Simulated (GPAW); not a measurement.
System: rocksalt PbS, space group Fm-3m, 2 atoms in the primitive cell; cubic a = 5.931 Å. Starting point: PBE, GPAW PAW data sets (gpaw-data 1.2.1), no spin polarisation, no spin-orbit coupling, 4×4×4 k mesh, 450 eV cutoff, Fermi-Dirac smearing of 0.001 eV (GPAW). Many-body step: G0W0 with response cutoff 150 eV, frequency model plasmon pole and response bands 217, extrapolated in the response cutoff.

In PBE the smallest gap over these k points is 0.31 eV, with direct gaps of 0.31 eV at L and 7.37 eV at Γ.

Q: What does G0W0 give?

A: Over the k points that were corrected, the smallest gap goes from 0.31 eV in PBE (direct at L) to 0.51 eV in G0W0 (direct at L), a change of +0.20 eV. Counted from the valence top, the lowest empty level moves by +0.20 eV at L and +0.52 eV at Γ: a spread of 0.32 eV on a mean of 0.36 eV, so one scissor shift doesn't describe this level. Only two empty levels a point were corrected, so a higher one could drop under them. The top filled level also moves against the valence top, by −0.17 eV at Γ. The quasiparticle weight (renormalisation factor) lies between 0.75 and 0.80 for the top filled and first empty levels.

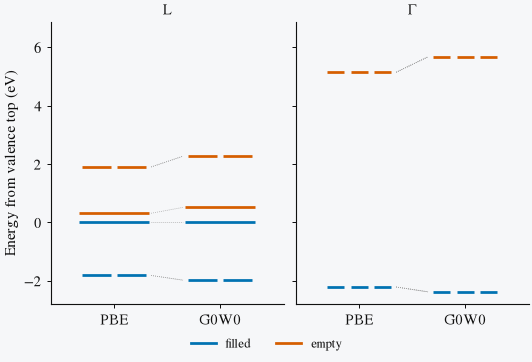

Levels at L and Γ in PBE and in G0W0, each set counted from its own valence top. Degenerate partners of corrected states are drawn at the same energy.

```csv
k point,PBE direct gap (eV),G0W0 direct gap (eV)
L,0.31,0.51
Γ,7.37,8.06
```

The k mesh is coarse (spacing up to 0.46 Å⁻¹), so the values aren't converged. The quasiparticle gap is taken among the few k points that were corrected. The long-wavelength limit can be off by a per cent or two. Spin-orbit coupling is left out, which matters for Pb. The mesh is finite, so these values aren't fully converged.

Run time: the GPAW run behind this (2 atoms in its input) needed 6.3 min (wall time) on one thread of Intel Xeon Platinum 8488C (Sapphire Rapids). The host was shared with other jobs.
